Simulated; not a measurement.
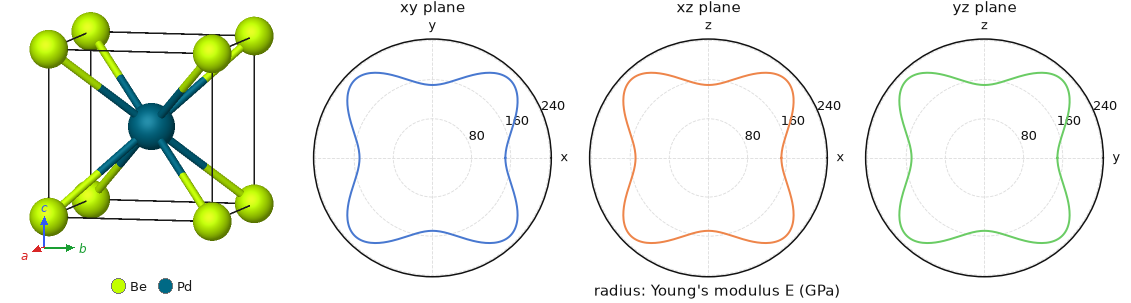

The figure shows the Young's modulus as a function of direction in the xy, xz and yz planes for BePd, space group Pm-3m (No. 221). The cell is drawn beside the plot.

Starting cell:
```yaml
crystal:
  lattice:
    - [2.74069, 0.00000, 0.00000]
    - [0.00000, 2.74069, 0.00000]
    - [0.00000, 0.00000, 2.74069]
  atoms:
    - { symbol: Be, position: [0.00000, 0.00000, 0.00000] }
    - { symbol: Pd, position: [0.50000, 0.50000, 0.50000] }
```

Calculation: elastic stress-strain coefficients at zero temperature from small strains of the given cell, Voigt order xx yy zz yz xz xy, Cartesian axes of the cell vectors; plane waves with PAW datasets, Γ-centred k mesh. Level: LDA, no spin polarisation.

wave cutoff 420 eV; k mesh 16×16×16; occupations Fermi–Dirac; smearing width 0.15 eV; ions relaxed; strain amplitude 0.005.

This calculation gives: bulk modulus 241.0 GPa, shear modulus 79.2 GPa, least Young's modulus over all directions 149.1 GPa and largest 270.9 GPa.

Now the cell is compressed by 6.0 % in volume, to 9.68 Å³/atom. How do these quantities change?

The bulk modulus rises from 241.0 to 313.2 GPa (+30 %), the shear modulus rises from 79.2 to 103.1 GPa (+30 %), the least Young's modulus over all directions rises from 149.1 to 215.9 GPa (+45 %) and the largest rises from 270.9 to 329.6 GPa (+22 %). The shift of the bulk modulus amounts to a pressure derivative K′ = −d ln K/d ln V of 4.26.

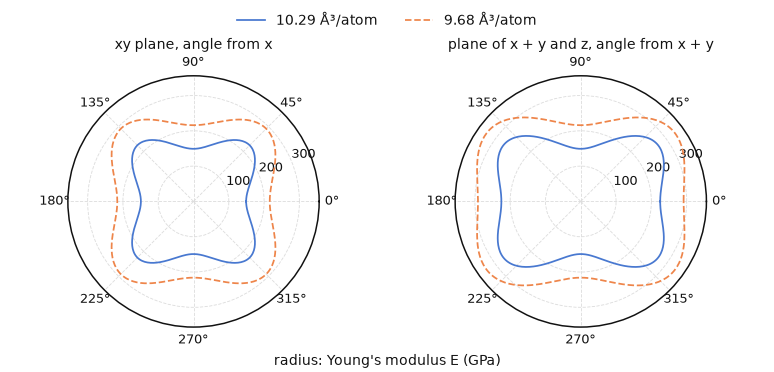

The two results together.

For both, limits of the calculation: metal sensitive to the k mesh.

Of two timed runs behind this (LDA elastic-constant; inputs of 2 atoms), the shorter took 51 s of wall time and the longer 52 s, on one thread of Arm Neoverse V2. Launch command: `dft run input.yaml --threads 1 --pin off --max-ram 3072MiB --backend cpu --events-out ev --progress --plain --runs-dir out`. The hosts were shared, so the times are rough. The program was a development build.
